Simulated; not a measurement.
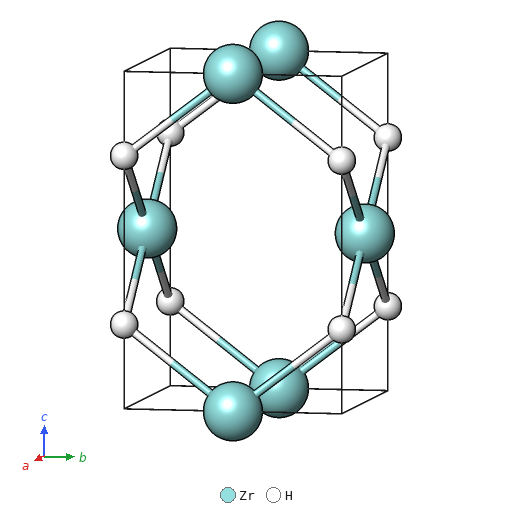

System: ZrH, space group P4_2/mmc (No. 131). The picture shows the conventional cell.

Structure:
```xyz
4
Lattice="3.2428 0.0000 0.0000 0.0000 3.2428 0.0000 0.0000 0.0000 4.9480" Properties=species:S:1:pos:R:3 pbc="T T T"
Zr    0.0000    1.6214    0.0000
Zr    1.6214    0.0000    2.4740
H     0.0000    0.0000    3.7110
H     0.0000    0.0000    1.2370
```

One of the inputs:
```
crystal:
  lattice:
    - [3.2427916985, 0.0, 0.0]
    - [0.0, 3.2427916985, 0.0]
    - [0.0, 0.0, 4.948]
  atoms:
    - { symbol: Zr, position: [0.0, 0.5, 0.0] }
    - { symbol: Zr, position: [0.5, 0.0, 0.5] }
    - { symbol: H, position: [0.0, 0.0, 0.75] }
    - { symbol: H, position: [0.0, 0.0, 0.25] }
kpoints:
  mp_grid: { grid: [9, 9, 6] }
  band_path:
    path:
      - [0.0, 0.0, 0.0]
      - [0.0, 0.5, 0.0]
      - [0.5, 0.5, 0.0]
      - [0.0, 0.0, 0.0]
      - [0.0, 0.0, 0.5]
      - [0.0, 0.5, 0.5]
      - [0.5, 0.5, 0.5]
      - [0.0, 0.0, 0.5]
      - [0.0, 0.5, 0.0]
    npoints: 14
scf:
  occupations: { method: fermi_dirac, width: 0.02 }
hamiltonian:
  xc: pbesol
  pseudopotentials: { kind: paw }
output:
  forces: true
  stress: true
  eigenvalues: true
  efg: { contact_densities: true }
  populations: true
  bader: true
  dos: { projected: true, de: 0.2, e_range: [-14, 8] }
  write_density: true
  write_potential: true
  elf: true
  volumetric_format: npy
```

Launched with:
```bash
dft run input.yaml --threads 1 --pin off --max-ram 4096MiB --backend cpu --events-out ev --progress --plain --runs-dir out
```

Computed with an electronic-structure code: periodic Kohn-Sham DFT of a crystal at fixed atoms, scaled to the stated factor times the given cell; pressure positive in compression. Level: PBEsol.

```csv
setting,value
method,frozen-core PAW
relativity,scalar
k mesh,9×9×6
occupations,Fermi–Dirac
smearing width,0.02 eV
wave cutoff,420 eV
PAW set,soft_2
```

V(given) is 13.01 Å³/atom.

Describe the result: the pressure and largest field gradient Vzz against V/V(given). The V/V(given) takes the values 0.94, 0.98, 1.00, 1.01, 1.04.

The pressure falls from 5.3 GPa at V/V(given) 0.94 to −6.7 GPa at 1.04, and changes sign near 0.98. The largest field gradient Vzz falls from 9.300 1e21 V/m² at V/V(given) 0.94 to 6.687 1e21 V/m² at 1.04. The volume at zero pressure from a fit of the pressures is 12.7 Å³/atom. The bulk modulus from that fit is 123 GPa.

| V/V(given) | pressure (GPa) | largest field gradient Vzz (1e21 V/m²) |
| --- | --- | --- |
| 0.94 | 5.3 | 9.300 |
| 0.98 | −0.2 | 8.077 |
| 1.00 | −2.6 | 7.571 |
| 1.01 | −3.7 | 7.334 |
| 1.04 | −6.7 | 6.687 |

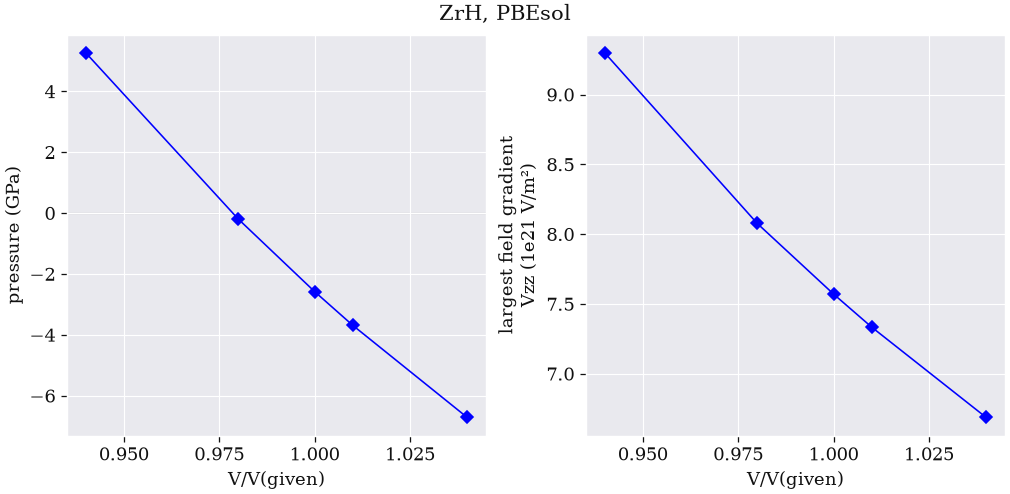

Keep in mind: PAW files made with PBE; no gap: field gradients move with the k mesh; shape and atomic fractions are frozen while scaling, which makes layered, chain and framework solids too stiff.

Run times: 5 timed runs behind this (inputs of 4 atoms) needed 5.3 to 53 s of wall time each (median 5.8 s), on one thread of Intel Xeon Platinum 8259CL (Skylake/Cascade Lake). The hosts were shared with other jobs. The program was a development build.
